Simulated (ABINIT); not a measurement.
## FeO: single-point calculation (part 1 of 2)

FeO (P-1, 2 atoms in the cell), computed with Kohn-Sham DFT of a periodic cell, PBE, JTH PAW PBE v2.0, spin-polarised (ABINIT 10.8.3).

The structure derives from an entry of the Crystallography Open Database. The geometry was changed: shear strain of 4 %.

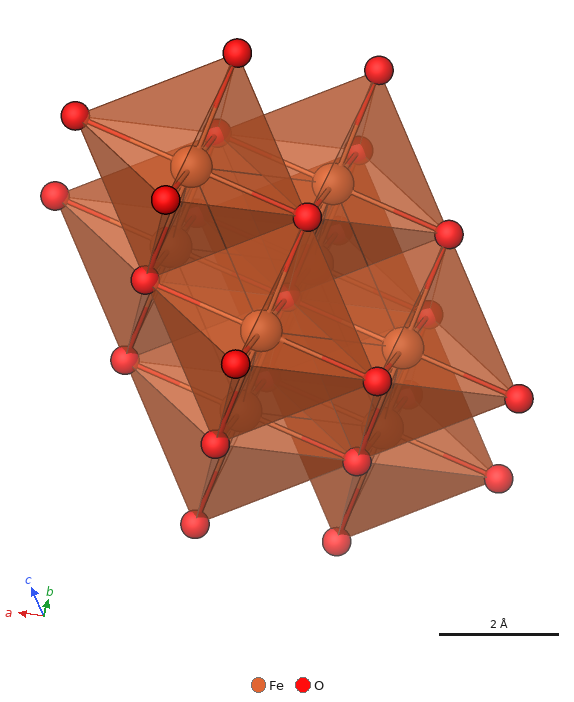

Figure 1. The input geometry (polyhedral view of the reduced cell, seen at an oblique angle; polyhedra are completed across the faces of the cell). An atom can appear more than once, as a periodic image.

Results in brief:

- outcome: converged
- space group (tolerance 0.01 Å): P-1 (2)
- electrons treated: 22
- free energy: −3825.2486 eV
- Fermi energy: 8.303 eV
- gap on the k-point mesh: none (metallic)
- net moment of the cell: 4.00 μB
- pressure: −1.69 GPa
- largest force (length of the vector): under 0.001 eV/Å
- hardware: 1 thread of Arm Neoverse V1, 24 GiB of memory available, shared host

Input file:
```
# Pseudopotentials
pp_dirpath "./"
pseudos "Fe.GGA_PBE-JTH.xml, O.GGA_PBE-JTH.xml"

# Structure
acell 3*1.0
rprim
     2.9032972391     1.7144881830     4.7613110177
    -2.8370138363     1.5996819617     4.7613110177
    -0.0662834029    -3.3141701446     4.7613110177
ntypat 2
znucl 26 8
natom 2
typat 1 2
xred
     0.0000000000     0.0000000000     0.0000000000
     0.5000000000     0.5000000000     0.5000000000
chkprim 0
chksymtnons 0
tolsym 1.0e-6

# Plane-wave basis
ecut 26.0
pawecutdg 48.0
pawxcdev 0

# k points
kptopt 1
ngkpt 7 7 7
nshiftk 1
shiftk 0.0 0.0 0.0

# Exchange and correlation
ixc 11

# Bands and occupations
nband 16
occopt 3
tsmear 0.05 eV

# Spin
nsppol 2
spinat
     0.0000000000     0.0000000000     3.0000000000
     0.0000000000     0.0000000000     0.0000000000

# SCF cycle
nstep 100
tolvrs 1.0e-9

# Output
iomode 3
prtwf 0
prtden 0
prteig 0
prtebands 0
enunit 1
```

Run as:
```bash
abinit run.abi > log 2>&1
```

The program's output:
```
.Version 10.8.3 of ABINIT
 Symmetries : space group P-1 (#  2); Bravais aP (primitive triclinic)
================================================================================
 Values of the parameters that define the memory need of the present run
     intxc =       0    ionmov =       0      iscf =      17    lmnmax =      18
     lnmax =       6     mgfft =      30  mpssoang =       3    mqgrid =    3001
     natom =       2  nloc_mem =       2    nspden =       2   nspinor =       1
    nsppol =       2      nsym =       2    n1xccc =       1    ntypat =       2
    occopt =       3   xclevel =       2
       mpw =         882          nfft =       27000          nkpt =         172
 PAW method is used; the additional fine FFT grid is defined by:
   mgfftf=        40    nfftf =     57600
================================================================================
================================================================================

--------------------------------------------------------------------------------
------------- Echo of variables that govern the present computation ------------
--------------------------------------------------------------------------------
 -outvars: echo values of preprocessed input variables --------
            acell      1.0000000000E+00  1.0000000000E+00  1.0000000000E+00 Bohr
              amu      5.58470000E+01  1.59994000E+01
          chkprim           0
      chksymtnons           0
             ecut      2.60000000E+01 Hartree
           enunit           1
                       outvar_i_n : Printing only first  50 k-points.
              ixc          11
                       outvar_i_n : Printing only first  50 k-points.
         kptrlatt        7    0    0      0    7    0      0    0    7
          kptrlen      3.94882463E+01
            natom           2
            nband          16
            ngfft          30      30      30
          ngfftdg          40      36      40
             nkpt         172
           nspden           2
           nsppol           2
            nstep         100
             nsym           2
           ntypat           2
                       prtocc : prtvol=0, do not print more k-points.
                       1.000000  1.000000  1.000000  1.000000  1.000000  1.000000
                       1.000000  1.000000  1.000000  1.000000  1.000000  0.000000
                       0.000000  0.000000  0.000000  0.000000
                       1.000000  1.000000  1.000000  1.000000  1.000000  1.000000
                       1.000000  1.000000  1.000000  1.000000  1.000000  0.000000
                       0.000000  0.000000  0.000000  0.000000
                       1.000000  1.000000  1.000000  1.000000  1.000000  1.000000
                       1.000000  1.000000  1.000000  1.000000  1.000000  0.000000
                       0.000000  0.000000  0.000000  0.000000
                       1.000000  1.000000  1.000000  1.000000  1.000000  1.000000
                       1.000000  1.000000  1.000000  1.000000  1.000000  0.000000
                       0.000000  0.000000  0.000000  0.000000
                       1.000000  1.000000  1.000000  1.000000  1.000000  1.000000
                       1.000000  1.000000  1.000000  1.000000  1.000000  0.000000
                       0.000000  0.000000  0.000000  0.000000
                       1.000000  1.000000  1.000000  1.000000  1.000000  1.000000
                       1.000000  1.000000  1.000000  1.000000  1.000000  0.000000
                       0.000000  0.000000  0.000000  0.000000
                       1.000000  1.000000  1.000000  1.000000  1.000000  1.000000
                       1.000000  1.000000  1.000000  1.000000  1.000000  0.000000
                       0.000000  0.000000  0.000000  0.000000
                       1.000000  1.000000  1.000000  1.000000  1.000000  1.000000
                       1.000000  1.000000  1.000000  1.000000  1.000000  0.000000
                       0.000000  0.000000  0.000000  0.000000
                       1.000000  1.000000  1.000000  1.000000  1.000000  1.000000
                       1.000000  1.000000  1.000000  1.000000  1.000000  0.000000
                       0.000000  0.000000  0.000000  0.000000
                       1.000000  1.000000  1.000000  1.000000  1.000000  1.000000
                       1.000000  1.000000  1.000000  1.000000  1.000000  0.000000
                       0.000000  0.000000  0.000000  0.000000
                       1.000000  1.000000  1.000000  1.000000  1.000000  1.000000
                       1.000000  1.000000  1.000000  1.000000  1.000000  0.000000
                       0.000000  0.000000  0.000000  0.000000
                       1.000000  1.000000  1.000000  1.000000  1.000000  1.000000
                       1.000000  1.000000  1.000000  1.000000  1.000000  0.000000
                       0.000000  0.000000  0.000000  0.000000
                       1.000000  1.000000  1.000000  1.000000  1.000000  1.000000
                       1.000000  1.000000  1.000000  1.000000  1.000000  0.000000
                       0.000000  0.000000  0.000000  0.000000
                       1.000000  1.000000  1.000000  1.000000  1.000000  1.000000
                       1.000000  1.000000  1.000000  1.000000  1.000000  0.000000
                       0.000000  0.000000  0.000000  0.000000
                       1.000000  1.000000  1.000000  1.000000  1.000000  1.000000
                       1.000000  1.000000  1.000000  1.000000  1.000000  0.000000
                       0.000000  0.000000  0.000000  0.000000
                       1.000000  1.000000  1.000000  1.000000  1.000000  1.000000
                       1.000000  1.000000  1.000000  1.000000  1.000000  0.000000
                       0.000000  0.000000  0.000000  0.000000
                       1.000000  1.000000  1.000000  1.000000  1.000000  1.000000
                       1.000000  1.000000  1.000000  1.000000  1.000000  0.000000
                       0.000000  0.000000  0.000000  0.000000
                       1.000000  1.000000  1.000000  1.000000  1.000000  1.000000
                       1.000000  1.000000  1.000000  1.000000  1.000000  0.000000
                       0.000000  0.000000  0.000000  0.000000
                       1.000000  1.000000  1.000000  1.000000  1.000000  1.000000
                       1.000000  1.000000  1.000000  1.000000  1.000000  0.000000
                       0.000000  0.000000  0.000000  0.000000
                       1.000000  1.000000  1.000000  1.000000  1.000000  1.000000
                       1.000000  1.000000  1.000000  1.000000  1.000000  0.000000
                       0.000000  0.000000  0.000000  0.000000
                       1.000000  1.000000  1.000000  1.000000  1.000000  1.000000
                       1.000000  1.000000  1.000000  1.000000  1.000000  0.000000
                       0.000000  0.000000  0.000000  0.000000
                       1.000000  1.000000  1.000000  1.000000  1.000000  1.000000
                       1.000000  1.000000  1.000000  1.000000  1.000000  0.000000
                       0.000000  0.000000  0.000000  0.000000
                       1.000000  1.000000  1.000000  1.000000  1.000000  1.000000
                       1.000000  1.000000  1.000000  1.000000  1.000000  0.000000
                       0.000000  0.000000  0.000000  0.000000
                       1.000000  1.000000  1.000000  1.000000  1.000000  1.000000
                       1.000000  1.000000  1.000000  1.000000  1.000000  0.000000
                       0.000000  0.000000  0.000000  0.000000
                       1.000000  1.000000  1.000000  1.000000  1.000000  1.000000
                       1.000000  1.000000  1.000000  1.000000  1.000000  0.000000
                       0.000000  0.000000  0.000000  0.000000
                       1.000000  1.000000  1.000000  1.000000  1.000000  1.000000
                       1.000000  1.000000  1.000000  1.000000  1.000000  0.000000
                       0.000000  0.000000  0.000000  0.000000
                       1.000000  1.000000  1.000000  1.000000  1.000000  1.000000
                       1.000000  1.000000  1.000000  1.000000  1.000000  0.000000
                       0.000000  0.000000  0.000000  0.000000
                       1.000000  1.000000  1.000000  1.000000  1.000000  1.000000
                       1.000000  1.000000  1.000000  1.000000  1.000000  0.000000
                       0.000000  0.000000  0.000000  0.000000
                       1.000000  1.000000  1.000000  1.000000  1.000000  1.000000
                       1.000000  1.000000  1.000000  1.000000  1.000000  0.000000
                       0.000000  0.000000  0.000000  0.000000
                       1.000000  1.000000  1.000000  1.000000  1.000000  1.000000
                       1.000000  1.000000  1.000000  1.000000  1.000000  0.000000
                       0.000000  0.000000  0.000000  0.000000
                       1.000000  1.000000  1.000000  1.000000  1.000000  1.000000
                       1.000000  1.000000  1.000000  1.000000  1.000000  0.000000
                       0.000000  0.000000  0.000000  0.000000
                       1.000000  1.000000  1.000000  1.000000  1.000000  1.000000
                       1.000000  1.000000  1.000000  1.000000  1.000000  0.000000
                       0.000000  0.000000  0.000000  0.000000
                       1.000000  1.000000  1.000000  1.000000  1.000000  1.000000
                       1.000000  1.000000  1.000000  1.000000  1.000000  0.000000
                       0.000000  0.000000  0.000000  0.000000
                       1.000000  1.000000  1.000000  1.000000  1.000000  1.000000
                       1.000000  1.000000  1.000000  1.000000  1.000000  0.000000
                       0.000000  0.000000  0.000000  0.000000
                       1.000000  1.000000  1.000000  1.000000  1.000000  1.000000
                       1.000000  1.000000  1.000000  1.000000  1.000000  0.000000
                       0.000000  0.000000  0.000000  0.000000
                       1.000000  1.000000  1.000000  1.000000  1.000000  1.000000
                       1.000000  1.000000  1.000000  1.000000  1.000000  0.000000
                       0.000000  0.000000  0.000000  0.000000
                       1.000000  1.000000  1.000000  1.000000  1.000000  1.000000
                       1.000000  1.000000  1.000000  1.000000  1.000000  0.000000
                       0.000000  0.000000  0.000000  0.000000
                       1.000000  1.000000  1.000000  1.000000  1.000000  1.000000
                       1.000000  1.000000  1.000000  1.000000  1.000000  0.000000
                       0.000000  0.000000  0.000000  0.000000
                       1.000000  1.000000  1.000000  1.000000  1.000000  1.000000
                       1.000000  1.000000  1.000000  1.000000  1.000000  0.000000
                       0.000000  0.000000  0.000000  0.000000
                       1.000000  1.000000  1.000000  1.000000  1.000000  1.000000
                       1.000000  1.000000  1.000000  1.000000  1.000000  0.000000
                       0.000000  0.000000  0.000000  0.000000
                       1.000000  1.000000  1.000000  1.000000  1.000000  1.000000
                       1.000000  1.000000  1.000000  1.000000  1.000000  0.000000
                       0.000000  0.000000  0.000000  0.000000
                       1.000000  1.000000  1.000000  1.000000  1.000000  1.000000
                       1.000000  1.000000  1.000000  1.000000  1.000000  0.000000
                       0.000000  0.000000  0.000000  0.000000
                       1.000000  1.000000  1.000000  1.000000  1.000000  1.000000
                       1.000000  1.000000  1.000000  1.000000  1.000000  0.000000
                       0.000000  0.000000  0.000000  0.000000
                       1.000000  1.000000  1.000000  1.000000  1.000000  1.000000
                       1.000000  1.000000  1.000000  1.000000  1.000000  0.000000
                       0.000000  0.000000  0.000000  0.000000
                       1.000000  1.000000  1.000000  1.000000  1.000000  1.000000
                       1.000000  1.000000  1.000000  1.000000  1.000000  0.000000
                       0.000000  0.000000  0.000000  0.000000
                       1.000000  1.000000  1.000000  1.000000  1.000000  1.000000
                       1.000000  1.000000  1.000000  1.000000  1.000000  0.000000
                       0.000000  0.000000  0.000000  0.000000
                       1.000000  1.000000  1.000000  1.000000  1.000000  1.000000
                       1.000000  1.000000  1.000000  1.000000  1.000000  0.000000
                       0.000000  0.000000  0.000000  0.000000
                       1.000000  1.000000  1.000000  1.000000  1.000000  1.000000
                       1.000000  1.000000  1.000000  1.000000  1.000000  0.000000
                       0.000000  0.000000  0.000000  0.000000
                       1.000000  1.000000  1.000000  1.000000  1.000000  1.000000
                       1.000000  1.000000  1.000000  1.000000  1.000000  0.000000
                       0.000000  0.000000  0.000000  0.000000
                       1.000000  1.000000  1.000000  1.000000  1.000000  1.000000
                       1.000000  1.000000  1.000000  1.000000  1.000000  0.000000
```
